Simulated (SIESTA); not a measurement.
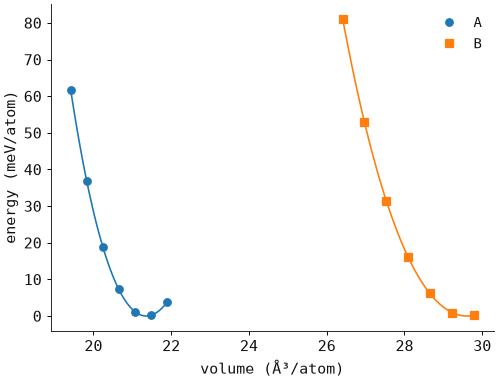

The figure compares two calculations of the energy against volume, each curve from its own zero. The first is for YS, space group Fm-3m (No. 225).

The cell holds 2 atoms.

Method: DFT in numerical atomic orbitals with pseudopotentials, no spin polarisation; energies at scaled volumes of the given cell, shape and fractions fixed, counted from the fit's minimum, third-order Birch-Murnaghan fit (SIESTA 5.4.2). Level: PBE.

```csv
setting,value
k mesh,8×8×8
occupations,Fermi–Dirac
smearing width,0.05 eV
potentials,"PseudoDojo 0.4 standard, converted to PSML"
program settings,"basis DZP, mesh cutoff 800 Ry"
```

In the second, S is replaced by Te on all its sites, which gives YTe in the same structure.

> Which of A and B is the second calculation, and what did the change do?

B. The equilibrium volume rises from 21.36 to 29.61 Å³/atom (+39 %) and the bulk modulus falls from 93.7 to 59.7 GPa (−36 %).

For both, limits of the calculation: mulliken charges of long orbitals.

V0 and the bulk modulus come from third-order Birch–Murnaghan fits.

Of two timed runs behind this (PBE equation of state; inputs of 2 atoms), the shorter needed 5.6 min of wall time and the longer 7.2 min, on one thread of Arm Neoverse V1 or Arm Neoverse V2. The hosts were shared with other jobs, which can slow a run.
